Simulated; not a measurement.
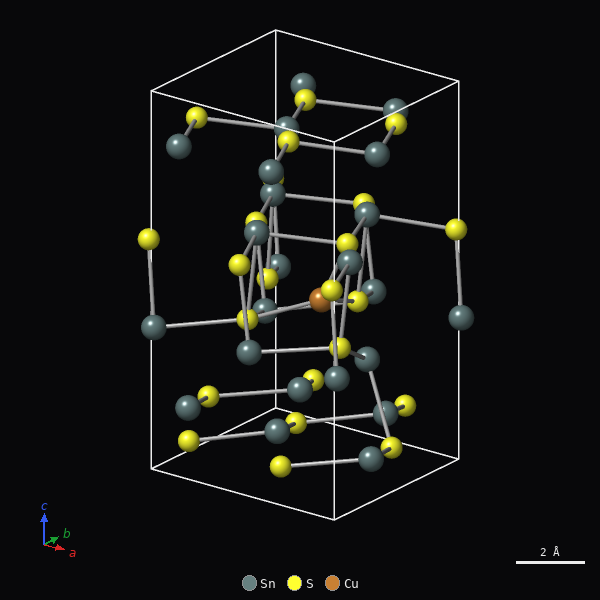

The image is a ball-and-stick drawing of a crystal, viewed slightly off an axis. The parallelepiped is the supercell. The host is SnS, in a cell of 32 sites, and the cell carries a charge of +1.

Q: Which defect is modelled here, and what are its neighbours?

A: An interstitial copper atom. It is bonded to three S at about 2.3 Å. Some metal-metal contacts may not be counted.

Method used: DFT PBE, scalar-relativistic, plane waves, PAW. It ran with plane-wave cutoff 420 eV, k-grid 2×2×2, Gaussian smearing of 0.01 eV, collinear spins.

Q: Does the calculation give a net moment?

A: No net moment in this solution.

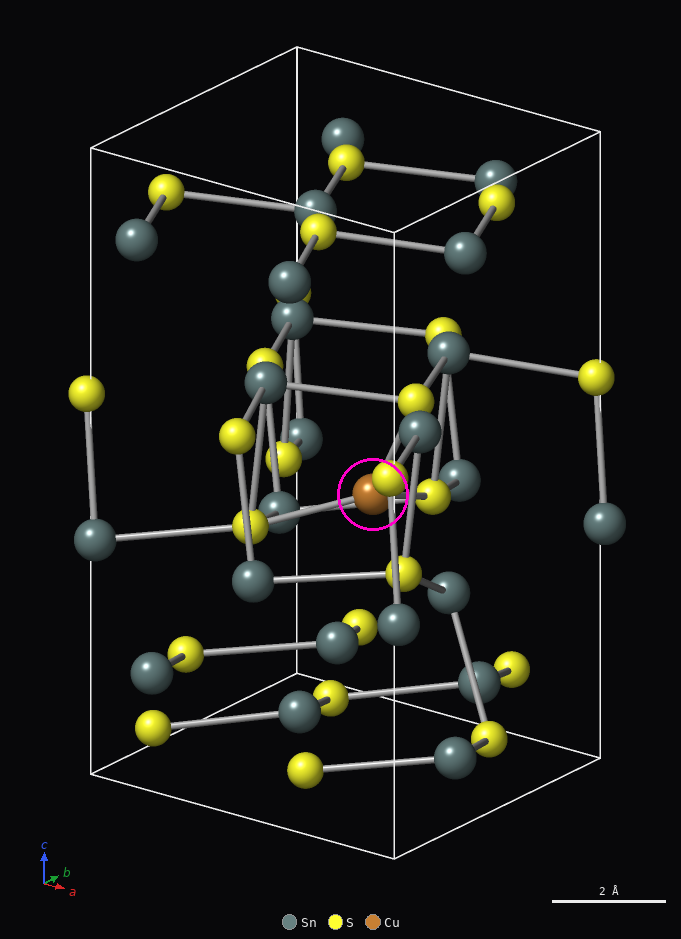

The same cell with a ring at the defect's site.

The atoms were relaxed in the host's cell with the program, DFT PBE, scalar-relativistic, plane waves, PAW.

Cost: the PBE relaxation behind this (33 atoms in its input) took 5.6 min on 4 threads of Arm Neoverse V1, with a peak memory of 4.2 GiB. The machine was shared, and the program was a development build.
